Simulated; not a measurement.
## CdS: 6 runs along one coordinate

System: CdS (Cm, 2 atoms in the cell).
Method: DFT r2SCAN, scalar-relativistic, plane waves, PAW, no spin polarisation.

The 6 runs differ only in the geometry, by a shift of atoms along one path in a fixed cell. The shift s is measured from run 4: S2 moves along the Cartesian direction (0.00, −1.00, 0.00), and Cd1 with it in fixed proportion. The structure derives from a Materials Project entry.

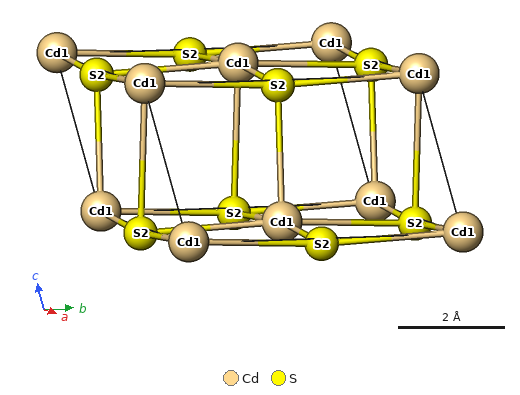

Figure 1. The structure of run 4 (ball-and-stick view of the cell 2 times as large as that of the calculation, set on its symmetry axes, seen slightly off an axis; atoms are numbered from 1 in the order of the input).

**Input of run 4**
```yaml
crystal:
  lattice:
    - [0.0, 2.7269062253, 2.7269062253]
    - [2.7269062253, 0.0, 2.7269062253]
    - [2.7269062253, 2.7269062253, 0.0]
  atoms:
    - { symbol: Cd, position: [-0.0042461853, 0.0042461853, 0.0169847414] }
    - { symbol: S, position: [0.5148886675, 0.4851113325, 0.4404453301] }
basis:
  ecutwfc: 500
kpoints:
  mp_grid: { grid: [8, 8, 8] }
hamiltonian:
  xc: r2scan
scf:
  occupations: { method: gaussian, width: 0.05 }
output:
  forces: true
  stress: true
  eigenvalues: true
```

Command:
```bash
dft run input.yaml --threads 1 --pin off --max-ram 2048MiB --backend cpu --events-out ev --progress --plain --runs-dir out
```

Lattice vectors (Å) and fractional positions of run 4:
```
   0.000000    2.726906    2.726906
   2.726906    0.000000    2.726906
   2.726906    2.726906    0.000000
Cd -0.004246  0.004246  0.016985
S   0.514889  0.485111  0.440445
```

Run 2 differs from it as follows:
```diff
-    - { symbol: Cd, position: [-0.0042461853, 0.0042461853, 0.0169847414] }
-    - { symbol: S, position: [0.5148886675, 0.4851113325, 0.4404453301] }
+    - { symbol: Cd, position: [-0.0084923707, 0.0084923707, 0.012738556] }
+    - { symbol: S, position: [0.5297773349, 0.4702226651, 0.4553339976] }
```

**Results, with one run withheld**

| run | shift s of S2 (Å) | free energy per atom, from the lowest run given (meV) | pressure (GPa) | gap on the mesh (eV) | force along the path (eV/Å) |
| --- | --- | --- | --- | --- | --- |
| 1 | −0.1218 | 0.00 | 2.12 | 0.88 | 0.000 |
| 2 | −0.0812 | ? | ? | ? | ? |
| 3 | −0.0406 | 3.55 | 2.40 | 0.90 | −0.187 |
| 4 | 0.0000 | 8.67 | 2.76 | 0.93 | −0.324 |
| 5 | 0.0406 | 17.09 | 3.29 | 0.97 | −0.516 |
| 6 | 0.0812 | 30.10 | 3.99 | 1.01 | −0.780 |

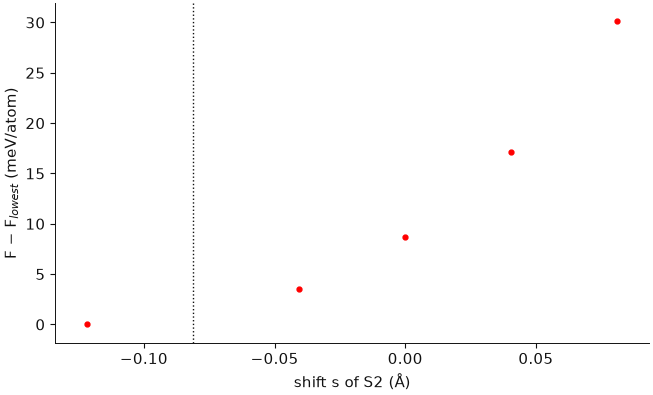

Figure 2. Free energy per atom of the runs given; the dotted line marks run 2.

Fit the runs given and predict run 2.

A cubic polynomial in the coordinate, fitted to the 5 runs given, misses them by at most 0.05 meV per atom. With x = s + 0.0081, it reads F = 7.3657 + 146.32 x + 993.67 x² + 2433.8 x³ (meV per atom). At run 2 it gives 1.03 meV per atom, and the run itself gives 0.84. The slope of the fit gives a force −dF/ds of −0.080 eV/Å along the path (summed over the atoms that move), and the printed forces give −0.085 eV/Å. The fit has no minimum inside this range. The gap on the mesh goes, without turning, from 0.88 eV in run 1 to 1.01 eV in run 6; run 2 has 0.89 eV. These are gaps of this functional on this mesh, which can miss the band edges; they aren't the measured gap.

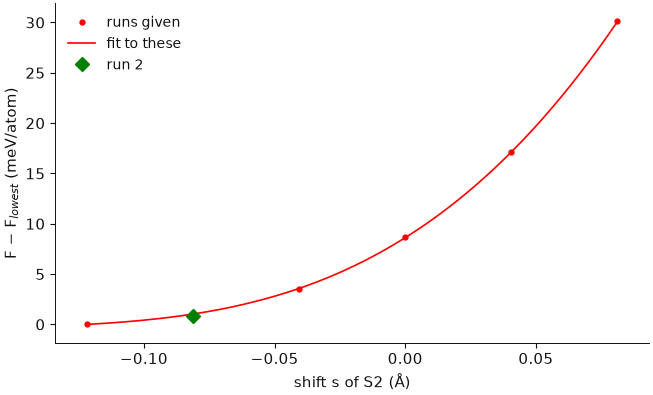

Figure 3. The fit and the withheld run.

**Output, shortened to warnings, some set-up lines, iterations and results (run 2)**
```
Basis set: ecut = 500 eV, 965 PW (Γ), exchange–correlation on 120×120×120 points (64 copies of the dense FFT grid, shifted against one another)
Symmetry: 2 space group operations
k-points: 150 of 512 (time reversal used)
Initial density: superposition of atomic densities (neutral atoms: chi_scale 0, normalization atom), corrected by the library's trained network
[...]
SCF iter   1: F=—  HF=-9175.358273 eV  |F-HF|=—  |Δ(HF+E_count)|=         —  Δρ=7.48e-3  dr2=1.25e-2  dr2_τ=1.72e-2  ethr=1.77e-3  ⟨swp⟩=5.1  Hψ=12309  notcnv=0
SCF iter   2: F=—  HF=-9175.372074 eV  |F-HF|=—  |Δ(HF+E_count)|=   1.38e-2  Δρ=3.72e-3  dr2=2.37e-3  dr2_τ=5.06e-4  ethr=4.82e-5  ⟨swp⟩=3.0  Hψ=6300  notcnv=0
SCF iter   3: F=—  HF=-9175.373292 eV  |F-HF|=—  |Δ(HF+E_count)|=   1.22e-3  Δρ=1.10e-3  dr2=3.62e-4  dr2_τ=1.51e-5  ethr=9.13e-6  ⟨swp⟩=2.7  Hψ=3848  notcnv=0
SCF iter   4: F=—  HF=-9175.373230 eV  |F-HF|=—  |Δ(HF+E_count)|=   6.19e-5  Δρ=1.52e-4  dr2=9.93e-6  dr2_τ=1.80e-6  ethr=1.39e-6  ⟨swp⟩=2.4  Hψ=4154  notcnv=0
SCF iter   5: F=—  HF=-9175.373227 eV  |F-HF|=—  |Δ(HF+E_count)|=   2.91e-6  Δρ=3.84e-5  dr2=3.42e-7  dr2_τ=4.47e-8  ethr=3.82e-8  ⟨swp⟩=2.0  Hψ=3821  notcnv=0
SCF iter   6: F=-9175.373227 eV  HF=-9175.373227 eV  |F-HF|=6.19e-9  |Δ(HF+E_count)|=   3.55e-7  Δρ=1.00e-5  dr2=3.60e-8  dr2_τ=4.49e-9  ethr=3.85e-10  ⟨swp⟩=5.1  Hψ=11029  …
SCF 1 converged in 6 iterations: F = -9175.373227 eV  dr2 = 3.60e-8
SCF converged after 6 iterations
Free energy (F): -9175.373227 eV
Harris-Foulkes:  -9175.373227 eV  (|F-HF|=6.19e-9)
Internal energy: -9175.373227 eV  (E = F + TS)
E sigma→0 (E₀):  -9175.373227 eV
Fermi energy:    10.004958 eV
--- Per-component energies (eV) ---
  E_band       = -463.748989
  E_kinetic    = 612.948878
  E_local      = -3539.861699  (includes V_loc(G=0)·N_el)
  E_nonlocal   = 64.065179
  E_hartree    = 1643.020697
  E_xc         = -260.378948
  E_vxc        = -340.275108  (∫ρ·V_xc dr)
  E_paw        = -4716.731858  (= ΣΔE_a)
  E_vpaw       = -568.049166  (= ΣTr[D̂ρ^β])
  E_aug_tail   = 0.000007  (compensation charges beyond the density's cutoff)
  E_vtau       = 21.385540  (kinetic-family band-sum trace: ∫τ·v_τ [+ j·A + Jᵃ·Aᵃ] dr)
  E_ewald      = -2977.760945
  E_core_change = -0.674537  (= ΣΔE_core)
  E_smearing   = -0.000000  (= −TS)
  E_closure    = -0.000000  (closes the sum)
  Σ components = -9175.373227   (vs F -9175.373227, Δ=0.00e0)
--- Forces (eV/Å), atoms counted from 1 ---
  atom   1  Cd    -0.75883258    -0.06577111     0.00000000
  atom   2  S      0.75890514     0.06578371     0.00000000
  max |Σ_I F_I| component: 7.26e-5 eV/Å
--- Stress (GPa, compression-positive) ---
        7.029185      -0.256145       0.000000
       -0.256145      -0.100330       0.000000
        0.000000       0.000000      -0.365432
  P = ⅓ Tr σ = 2.1878 GPa (21.878 kbar)
```

Run times: 6 timed runs behind this (r2SCAN single point; inputs of 2 atoms) took 9.6 to 20 s of wall time each (median 15 s), on one thread of Intel Xeon Platinum 8488C (Sapphire Rapids). The hosts were shared, so the times are rough. The program was a development build.
